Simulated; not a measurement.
## Run report: ZrSe$_{2}$, single-point calculation

- system: ZrSe$_{2}$ (slab, 6 atoms in the cell)
- method: DFT PBE+D3(BJ), scalar-relativistic, plane waves, PAW, PAW set soft_1, no spin polarisation

The structure derives from an entry of the Crystallography Open Database.

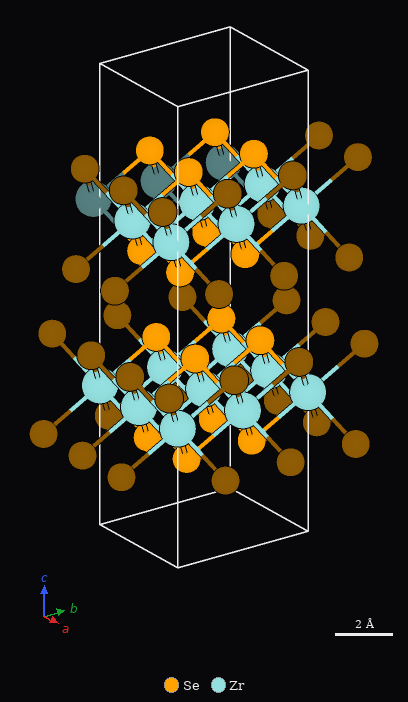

**Figure 1.** The input geometry (ball-and-stick view of the 2 × 2 repeat of the cell, with the vacuum cut short, seen slightly off an axis; neighbours outside the cell are drawn fainter). Near neighbours in the crystal (not all of them lie inside the picture): Se has 3 Zr at 2.69 Å; Zr has 6 Se at 2.69 Å.

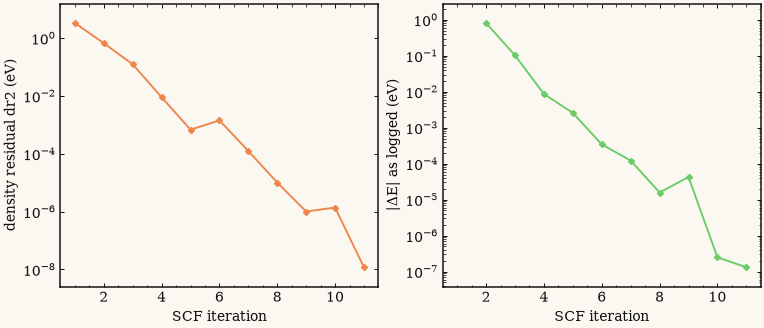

**Figure 2.** Convergence of the self-consistent field: density residual dr2 and size of the energy change against the SCF iteration. The residual comes down, with one marked jump up, by a factor of about 2, at step 6.

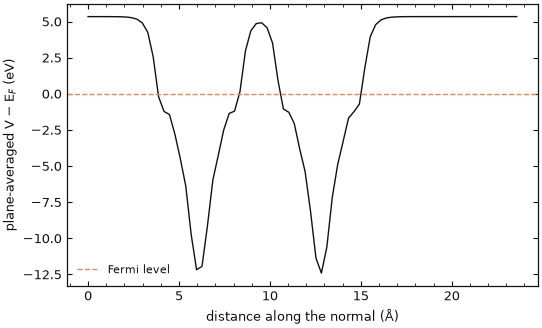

**Figure 3.** Plane average of the electrostatic potential energy of an electron across the cell, from the Fermi level. The vacuum level lies 5.34 eV above the Fermi level.

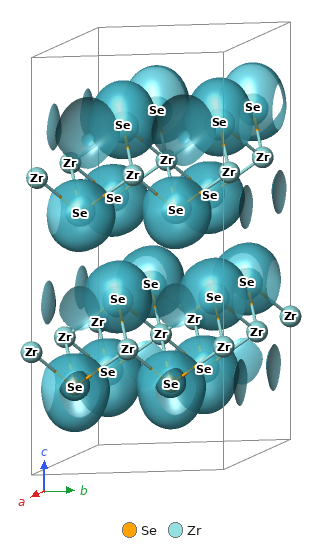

**Figure 4.** Isosurface of the electron localisation function at 0.65 (cyan), seen slightly off an axis. Only the valence region is drawn (cores and ρ < 0.01 e/Å³ removed). Sticks mark near contacts. Counts are for one cell; the picture repeats the cell along the surface. Profiles from the grid: Zr–Se (2.69 Å): the ELF is about 0.45 at the midpoint. The fields are those of the smooth PAW valence density.

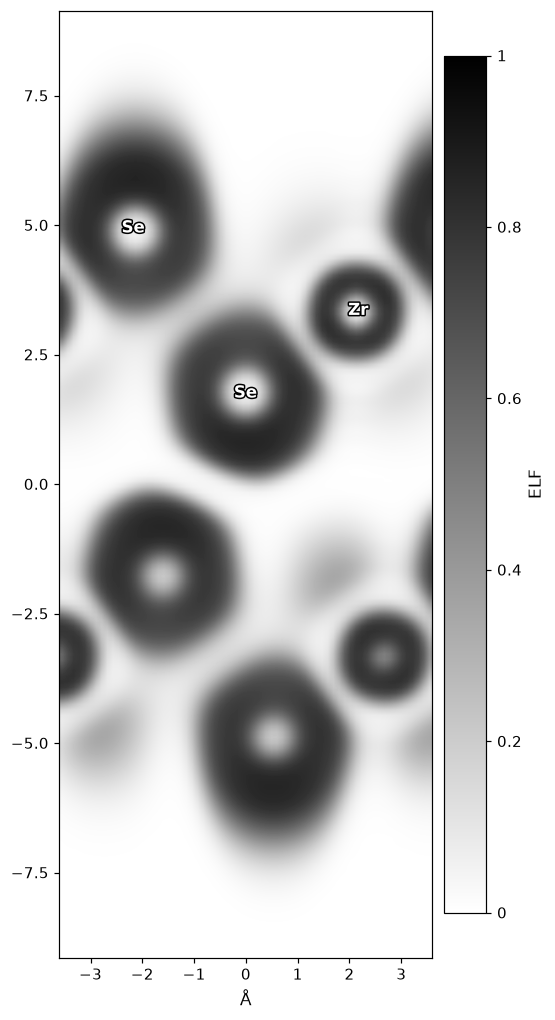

**Figure 5.** ELF on the (110) plane of the calculation cell, a cut from vacuum to vacuum. The section cuts through Se and Zr sites. Zr–Se (2.69 Å): the ELF is about 0.45 at the midpoint. The strong features right at Zr lie inside the PAW spheres (semicore, d or f shells) and say nothing about bonding.

These pictures come from the run below.

## The input
```yaml
crystal:
  lattice:
    - [3.7546299698, 0.0, 0.0]
    - [-1.8773149849, 3.2516049357, 0.0]
    - [0.0, 0.0, 23.87521608]
  atoms:
    - { symbol: Se, position: [0.6666666667, 0.3333333333, 0.1884799696] }
    - { symbol: Zr, position: [0.0, 0.0, 0.2552355547] }
    - { symbol: Se, position: [0.3333333333, 0.6666666667, 0.3219911399] }
    - { symbol: Se, position: [0.5, 1.3333333333, 0.4690055161] }
    - { symbol: Zr, position: [-0.1666666667, 1.0, 0.5357611013] }
    - { symbol: Se, position: [0.1666666667, 1.6666666667, 0.6025166864] }
basis:
  ecutwfc: 420
kpoints:
  mp_grid: { grid: [9, 9, 1] }
hamiltonian:
  xc: pbe
  pseudopotentials: { kind: paw, paw: { folder: soft_1 } }
  dispersion: d3bj
scf:
  occupations: { method: gaussian, width: 0.05 }
output:
  forces: true
  eigenvalues: true
  write_density: true
  write_potential: true
  elf: true
  volumetric_format: npy
efield:
  axis: 3
  dipole_correction: true
  ramp_width: 0.04
```

Run as:
```bash
dft run input.yaml --threads 2 --pin off --max-ram 6144MiB --backend cpu --events-out ev --progress --plain --runs-dir out
```

## Log
```
Engine: dft, aarch64-unknown-linux-gnu
Pseudopotentials: kind: paw
Pseudopotential: Se, paw, valence charge 16, recommended cutoff 420 eV (normal), [file]
Pseudopotential: Zr, paw, valence charge 12, recommended cutoff 420 eV (normal), [file]
Functional definition: PBE
  parameter kappa = 0.804
  parameter beta = 0.06672455060314922
  exchange = pbe_x(kappa = kappa, mu = beta*pi^2/3)
  correlation = pbe_c(beta = beta)
Crystal: 6 atoms, lattice volume = 291.482 Å³
Basis set: ecut = 420 eV, 5719 PW (Γ), exchange–correlation on 54×54×320 points (8 copies of the dense FFT grid, shifted against one another)
Bands: 53, of which v1, the nominal top of the filled ones, is band 44 counted from 1 (43 counted from 0)
Symmetry: 1 space group operations
k-points: 41 of 81 (time reversal used)
Non-local potential: Se, projectors of the file, l = 0: 2, l = 1: 2, l = 2: 3, l = 3: 1
Non-local potential: Zr, projectors of the file, l = 0: 3, l = 1: 2, l = 2: 2, l = 3: 1
PAW form: soft (Blöchl's): semilocal exchange-correlation on the pseudo side does not see the compensation charge
PAW one-centre angular grid: Se, 590 points (default); XC on 64 Gauss nodes
PAW one-centre angular grid: Zr, 590 points (default); XC on 64 Gauss nodes
Initial density: superposition of atomic densities (neutral atoms: chi_scale 0, normalization atom)
Initial wavefunctions: pseudopotential atomic-orbital guess
Functional: x = pbe(κ = 0.804, μ = 0.2195149727645171), c = pbe(β = 0.06672455060314922)
SCF iter   1: F=—  HF=-30255.005701 eV  |F-HF|=—  |Δ(HF+E_count)|=         —  Δρ=2.74e-2  dr2=3.32e0  ethr=3.10e-3  p=0.000 e·Å  D=4.32e-6 V/Å  ΔV_dip=-0.00 eV  dr2_dipole=9.32e-9  V_vac-E_F(+/−)=6.56/6.56 eV  ⟨swp⟩=7.1  Hψ=8096  notcnv=0  defer=2
efield: sawtooth ramp at fractional position 0.8755 (placed from the atoms, in the widest stretch of the axis that holds none; the zero of the levels goes with the place), width 0.0400; the density the first Hamiltonian is built on has a dipole p = 0.000 e·Å; the dipole correction subtracts the counter field D = 4.32e-6 V/Å, which shifts the + side's vacuum level by -0.00 eV against the − side's; the planar-averaged density in the ramp window peaks in size at 5.9e-6 e/Å³
preconditioner: auto → Resta (q_TF=auto, 2.235 Å⁻¹)  ε∞=3.3  [insulator: Δε(μ)=0.907 eV  Ē_g=8.174 eV  σ=0.050 eV  W_gap=1.00  n_scr=70 (ndim 8)  ℏωp=12.3 eV  f_vac=0.457  D(μ)=0.00/eV (n_scr^D=0)  ε∞_Penn≈3.3  vacuum switching on, ρ_ref=4.8e-3 e/Å³]
SCF iter   2: F=—  HF=-30254.194278 eV  |F-HF|=—  |Δ(HF+E_count)|=   8.11e-1  Δρ=1.21e-2  dr2=6.66e-1  ethr=3.10e-3  p=0.000 e·Å  D=4.15e-5 V/Å  ΔV_dip=-0.00 eV  dr2_dipole=9.50e-8  V_vac-E_F(+/−)=6.19/6.19 eV  ⟨swp⟩=3.0  Hψ=3497  notcnv=0  defer=117
SCF iter   3: F=—  HF=-30254.092694 eV  |F-HF|=—  |Δ(HF+E_count)|=   1.02e-1  Δρ=6.18e-3  dr2=1.25e-1  ethr=7.57e-4  p=-0.000 e·Å  D=-1.45e-5 V/Å  ΔV_dip=0.00 eV  dr2_dipole=7.53e-8  V_vac-E_F(+/−)=5.69/5.69 eV  ⟨swp⟩=2.2  Hψ=2927  notcnv=0  defer=117
SCF iter   4: F=—  HF=-30254.084031 eV  |F-HF|=—  |Δ(HF+E_count)|=   8.66e-3  Δρ=1.69e-3  dr2=9.00e-3  ethr=1.42e-4  p=0.000 e·Å  D=5.10e-5 V/Å  ΔV_dip=-0.00 eV  dr2_dipole=2.45e-7  V_vac-E_F(+/−)=5.49/5.49 eV  ⟨swp⟩=2.3  Hψ=2988  notcnv=0  defer=117
SCF iter   5: F=—  HF=-30254.086599 eV  |F-HF|=—  |Δ(HF+E_count)|=   2.57e-3  Δρ=3.66e-4  dr2=6.82e-4  ethr=1.02e-5  p=-0.000 e·Å  D=-1.39e-4 V/Å  ΔV_dip=0.00 eV  dr2_dipole=2.36e-6  V_vac-E_F(+/−)=5.38/5.38 eV  ⟨swp⟩=2.0  Hψ=2621  notcnv=0  defer=117
SCF iter   6: F=—  HF=-30254.086942 eV  |F-HF|=—  |Δ(HF+E_count)|=   3.44e-4  Δρ=2.25e-4  dr2=1.43e-3  ethr=7.75e-7  p=0.001 e·Å  D=5.11e-4 V/Å  ΔV_dip=-0.01 eV  dr2_dipole=2.98e-5  V_vac-E_F(+/−)=5.34/5.35 eV  ⟨swp⟩=2.3  Hψ=3942  notcnv=0  defer=117
SCF iter   7: F=—  HF=-30254.086820 eV  |F-HF|=—  |Δ(HF+E_count)|=   1.22e-4  Δρ=1.13e-4  dr2=1.25e-4  ethr=7.75e-7  p=-0.000 e·Å  D=-9.34e-5 V/Å  ΔV_dip=0.00 eV  dr2_dipole=1.09e-6  V_vac-E_F(+/−)=5.35/5.35 eV  ⟨swp⟩=2.0  Hψ=2504  notcnv=0  defer=117
SCF iter   8: F=—  HF=-30254.086804 eV  |F-HF|=—  |Δ(HF+E_count)|=   1.58e-5  Δρ=3.81e-5  dr2=1.01e-5  ethr=1.42e-7  p=0.000 e·Å  D=4.12e-5 V/Å  ΔV_dip=-0.00 eV  dr2_dipole=2.01e-7  V_vac-E_F(+/−)=5.35/5.35 eV  ⟨swp⟩=2.0  Hψ=2549  notcnv=0  defer=117
SCF iter   9: F=—  HF=-30254.086847 eV  |F-HF|=—  |Δ(HF+E_count)|=   4.26e-5  Δρ=1.12e-5  dr2=1.01e-6  ethr=1.15e-8  p=-0.000 e·Å  D=-5.77e-5 V/Å  ΔV_dip=0.00 eV  dr2_dipole=4.13e-7  V_vac-E_F(+/−)=5.35/5.34 eV  ⟨swp⟩=3.0  Hψ=4353  notcnv=0  defer=117
SCF iter  10: F=—  HF=-30254.086847 eV  |F-HF|=—  |Δ(HF+E_count)|=   2.50e-7  Δρ=8.15e-6  dr2=1.38e-6  ethr=1.14e-9  p=0.000 e·Å  D=8.54e-5 V/Å  ΔV_dip=-0.00 eV  dr2_dipole=7.71e-7  V_vac-E_F(+/−)=5.34/5.35 eV  ⟨swp⟩=2.2  Hψ=2635  notcnv=0  defer=117
SCF iter  11: F=-30254.086847 eV  HF=-30254.086847 eV  |F-HF|=6.73e-10  |Δ(HF+E_count)|=   1.32e-7  Δρ=1.32e-6  dr2=1.19e-8  ethr=1.14e-10  p=0.000 e·Å  D=6.79e-6 V/Å  ΔV_dip=-0.00 eV  dr2_dipole=2.12e-9  V_vac-E_F(+/−)=5.34/5.34 eV  ⟨swp⟩=17.2  Hψ=17384  notcnv=0
SCF 1 converged in 11 iterations: F = -30254.086847 eV  dr2 = 1.19e-8
  greatest PAW one-centre occupation: 1.000 electrons in one spin orbital (limit 2), on the Se atom at site 3 (counted from 0), in its partial waves of l = 2
SCF converged after 11 iterations
Free energy (F): -30254.086847 eV
Harris-Foulkes:  -30254.086847 eV  (|F-HF|=6.73e-10)
Internal energy: -30254.086847 eV  (E = F + TS)
E sigma→0 (E₀):  -30254.086847 eV
Entropy (-TS):   -0.000000 eV (-0.000 meV/atom)
Fermi energy:    2.056433 eV
Dipole field:    D = -0.000045 V/Å  (p = -0.000072 e·Å, saw-weighted, corrected)
Work function:   Φ+ = 5.3448 eV   Φ− = 5.3437 eV
Levels:          The Fermi level and band energies are counted from a zero that moves with the ramp; work functions are not
--- Per-component energies (eV) ---
  E_band       = -2394.519325
  E_kinetic    = 1074.555280
  E_local      = -64059.193683  (includes V_loc(G=0)·N_el)
  E_nonlocal   = -1272.353115
  E_hartree    = 31765.573153
  E_xc         = -651.748256
  E_vxc        = -729.406305  (∫ρ·V_xc dr)
  E_paw        = -14446.616922  (= ΣΔE_a)
  E_vpaw       = -939.260605  (= ΣTr[D̂ρ^β])
  E_aug_tail   = -0.001562  (compensation charges beyond the density's cutoff)
  E_efield     = 0.000000  (sawtooth field / dipole correction)
  E_vefield    = 0.000000  (∫n·V_field dr)
  E_ewald      = 17337.587229
  E_disp       = -1.888971  (pairwise vdW)
  E_smearing   = -0.000000  (= −TS)
  E_closure    = -0.000000  (closes the sum)
  Σ components = -30254.086847   (vs F -30254.086847, Δ=0.00e0)
--- Forces (eV/Å), atoms counted from 1 ---
  atom   1  Se    -0.00284957     0.00120392     0.00621972
  atom   2  Zr    -0.00154933    -0.00007276     0.04992332
  atom   3  Se    -0.01115517     0.00403351     0.07649245
  atom   4  Se     0.01115490    -0.00403340    -0.07645087
  atom   5  Zr     0.00154954     0.00007285    -0.04997879
  atom   6  Se     0.00284959    -0.00120405    -0.00617804
  max |Σ_I F_I| component: 2.78e-5 eV/Å
--- Band table (eV; the first three rows and the last of 41) ---
  k-point 0: bands = ["-47.5675", "-47.5674", "-45.0135", "-45.0135", "-45.0127", "-45.0127", "-45.0075", "-45.0074", "-45.0059", "-45.0058", "-45.0052", "-45.0052", "-44.9916", "-44.9915", "-44.9914", "-44.9913", "-44.9849", "-44.9848", "-44.9847", "-44.9846", "-44.9842", "-44.9841", "-25.6127", "-25.6126", "-25.4979", "-25.4978", "-25.4968", "-25.4967", "-11.2086", "-11.1422", "-10.3345", "-10.2440", "-2.4902", "-2.1341", "-0.6436", "-0.6370", "-0.6333", "-0.6270", "0.2934", "1.0115", "1.8393", "1.8641", "1.8743", "1.8977", "2.9729", "2.9745", "2.9764", "2.9779", "3.4086", "3.6471", "6.2849", "6.3395", "6.3481"]
  k-point 1: bands = ["-47.5661", "-47.5661", "-45.0135", "-45.0134", "-45.0126", "-45.0126", "-45.0075", "-45.0074", "-45.0058", "-45.0058", "-45.0051", "-45.0051", "-44.9915", "-44.9914", "-44.9914", "-44.9912", "-44.9849", "-44.9847", "-44.9847", "-44.9846", "-44.9842", "-44.9841", "-25.6070", "-25.6070", "-25.5214", "-25.5213", "-25.5023", "-25.5023", "-11.0976", "-11.0321", "-10.3246", "-10.2400", "-2.3312", "-1.9860", "-1.0455", "-0.9290", "-0.5812", "-0.5743", "0.6768", "0.9038", "0.9591", "1.2299", "1.4531", "1.4749", "3.0086", "3.0324", "3.4198", "3.4217", "3.6731", "3.9540", "5.7215", "5.7496", "6.2394"]
  k-point 2: bands = ["-47.5627", "-47.5627", "-45.0134", "-45.0133", "-45.0123", "-45.0123", "-45.0074", "-45.0073", "-45.0058", "-45.0058", "-45.0050", "-45.0050", "-44.9914", "-44.9913", "-44.9910", "-44.9909", "-44.9848", "-44.9847", "-44.9846", "-44.9845", "-44.9840", "-44.9839", "-25.5938", "-25.5937", "-25.5800", "-25.5800", "-25.5153", "-25.5152", "-10.8063", "-10.7448", "-10.2935", "-10.2249", "-1.9552", "-1.6659", "-1.4888", "-1.2998", "-0.4909", "-0.4811", "-0.4765", "-0.3948", "0.8910", "0.9719", "0.9839", "1.2243", "2.7170", "2.7816", "3.9882", "3.9977", "4.0935", "4.3577", "5.3815", "5.6916", "6.2097"]
  k-point 40: bands = ["-47.5570", "-47.5569", "-45.0133", "-45.0132", "-45.0118", "-45.0118", "-45.0072", "-45.0071", "-45.0056", "-45.0056", "-45.0048", "-45.0048", "-44.9913", "-44.9912", "-44.9903", "-44.9901", "-44.9848", "-44.9847", "-44.9845", "-44.9844", "-44.9838", "-44.9837", "-25.6701", "-25.6700", "-25.5679", "-25.5679", "-25.5486", "-25.5486", "-10.3624", "-10.3089", "-10.1265", "-10.0776", "-2.2850", "-2.2682", "-1.6119", "-1.4611", "-0.8427", "-0.6668", "-0.6339", "-0.5517", "0.1719", "0.2392", "0.3386", "0.5617", "2.7594", "2.8651", "4.1954", "4.3012", "4.7694", "4.7983", "5.9058", "6.1024", "6.7338"]
```

## Key numbers

| quantity | value |
| --- | --- |
| outcome | converged |
| electrons treated | 88 |
| free energy | −30254.0868 eV |
| vacuum level above the Fermi level, top face | 5.34 eV |
| vacuum level above the Fermi level, bottom face | 5.34 eV |
| Fermi energy | 2.056 eV |
| gap on the k-point mesh | 0.32 eV |
| work function (upper face) | 5.34 eV |
| largest force (length of the vector) | 0.077 eV/Å |
| hardware | 2 threads of Arm Neoverse N1, 98 GiB of memory available, shared host |
| wall time | 75 s (CPU time 2.5 min) |
| peak memory | 0.77 GiB |
